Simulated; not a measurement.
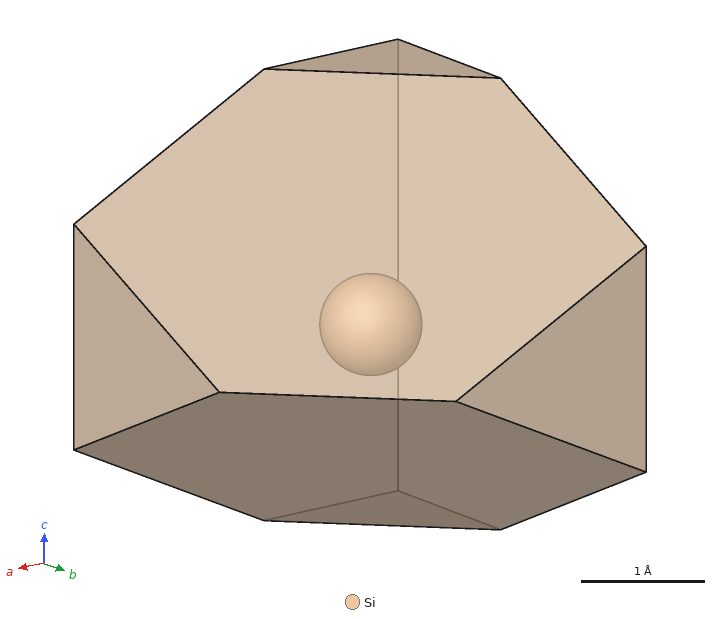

The polyhedron is the computed Voronoi (Dirichlet) cell of the central atom: each face lies in the plane that bisects the line to a neighbour. Central atom: Si (8h) in Si; faces take the colour of the neighbour behind them. The structure is a calculation's input; it may be strained or unrelaxed.

Si, space group I4/mmm (No. 139), a = 6.651 Å, b = 6.651 Å, c = 3.845 Å, α = 90.00°, β = 90.00°, γ = 90.00°

```json
{"site": "Si", "Wyckoff": "8h", "x": "0.6788", "y": "0.6788", "z": "0.5000"}
```

> What is the volume of this Voronoi cell?

21.3 Å³, equal to the mean volume per atom.

> Tabulate the neighbours by distance and solid angle.

```json
{"neighbour": "Si", "faces": "2", "distance (Å)": "2.34", "solid angle (% of sphere)": "47.0"}
{"neighbour": "Si", "faces": "2", "distance (Å)": "2.38", "solid angle (% of sphere)": "44.9"}
{"neighbour": "Si", "faces": "2", "distance (Å)": "3.84", "solid angle (% of sphere)": "2.6"}
{"neighbour": "Si", "faces": "2", "distance (Å)": "4.27", "solid angle (% of sphere)": "5.5"}
```

The PBE single point behind this (16 atoms in its input) needed 7.4 s (wall time) on 4 threads (processor not recorded). The command was `dft run input.yaml --threads 4 --pin off --max-ram 5120MiB --backend cpu --events-out ev --progress --plain --runs-dir out`. The program was a development build.
